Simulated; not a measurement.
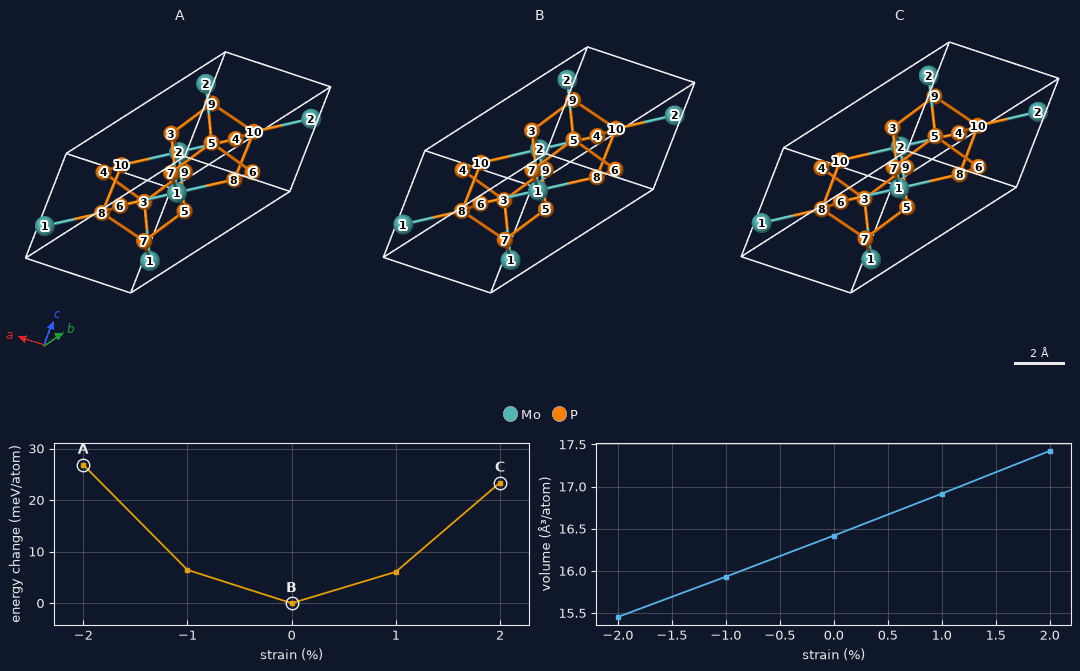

Members of a series of calculations on a crystal of MoP$_{4}$ (set up in C2/c), marked on the first curve. Style: ball-and-stick. Shown: the conventional cell (2 times the calculation's cell), from a free direction. Lengths and directions refer to the drawn axes.

These are results of DFT PBE, scalar-relativistic, plane waves, PAW, not measurements. Settings: plane-wave cutoff 420 eV; k-point mesh 8 × 8 × 8; occupations gaussian; smearing width 0.1 eV; no spin polarisation.

Describe the series.

Answer. Equal strain along all axes, cell held, atoms relaxed. A (strain −2.0 %): energy change 26.9 meV/atom, volume 15.45 Å³ per atom. B (strain 0.0 %): energy change 0.0 meV/atom, volume 16.42 Å³ per atom. C (strain 2.0 %): energy change 23.4 meV/atom, volume 17.42 Å³ per atom. The rest compares A with C. The volume changes by +12.8 %, with a 5.235 → 5.449 Å (+4.1 %), b 10.989 → 11.437 Å (+4.1 %), c 5.743 → 5.977 Å (+4.1 %). Near-neighbour distances before and after: Mo–P 2.397 → 2.522 Å, P–P 2.160 → 2.271 Å, Mo–P 2.434 → 2.520 Å.

Wall-clock times with 10 atoms in the input, where recorded: PBE single point, 56 s; PBE relaxation (4 runs), 3.8 to 4.7 min each. They ran on 2 threads of Intel Xeon at 2.5 GHz (Skylake/Cascade Lake). The times give a sense of scale, and aren't a controlled comparison. The hosts were shared, so the times are rough. The program was a development build.
